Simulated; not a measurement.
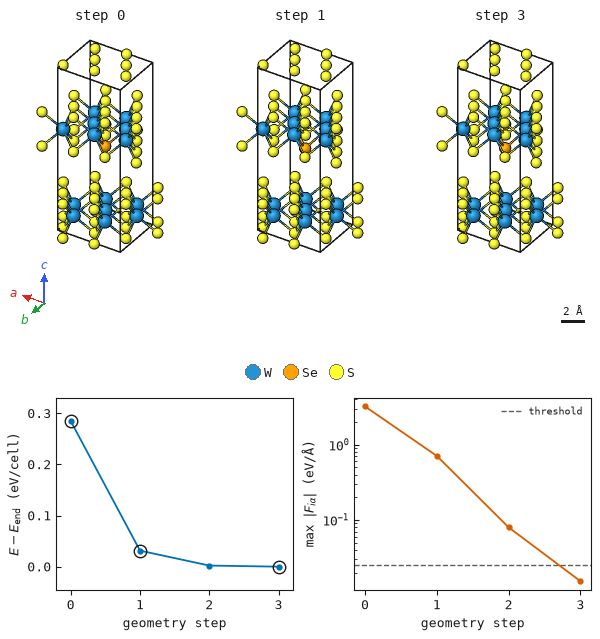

Frames of a relaxation of a defect cell of composition W14SeS27, marked on the history of the run. Style: ball-and-stick. Shown: the cell of the calculation (origin shifted), from a free direction.

Case: Se on a S site (f), charge +0, atoms relaxed at the host's cell.

Theory: DFT PBE, scalar-relativistic, plane waves, PAW. Settings: plane-wave cutoff 420 eV; k-point mesh 2 × 2 × 2; occupations gaussian; smearing width 0.01 eV; no spin polarisation; atoms relaxed in a fixed cell; force threshold 0.025 eV/Å; at most 45 steps.

Question: What happens along the run?

Answer: After 3 geometry steps the energy has fallen by 0.285 eV per cell of the calculation. The largest force component goes from 3.2 to 0.015 eV/Å. The largest move is that of the Se atom, 0.17 Å along −c. By element the largest moves are Se 0.17 Å, S 0.02 Å, W 0.02 Å. The cell doesn't change. Near-neighbour distances that change, for instance: Se–W 2.420 → 2.547 Å, W–W 3.188 → 3.216 Å, W–W 3.188 → 3.173 Å, S–W 2.420 → 2.415 Å. Bond angles that change, for instance: W–Se–W 82.4° → 78.3°. From step 0 to 1: the Se atom moves most (0.20 Å), energy −0.253 eV per cell of the calculation. From step 1 to 3: the Se atom moves most (0.03 Å), energy −31.4 meV per cell of the calculation.

Limits of the set-up: the periodic images lie only 8.4 Å apart, so the values are limited by the cell's size.

Timing: a run of the PBE relaxation behind this (42 atoms in its input) took 79 s on 4 threads of Arm Neoverse V2, with a peak memory of 3.8 GiB. Command: `dft run input.yaml --threads 4 --pin off --max-ram 6144MiB --backend cpu --events-out ev --progress --plain --runs-dir out`. The machine was shared, so the time is rough. The program was a development build.
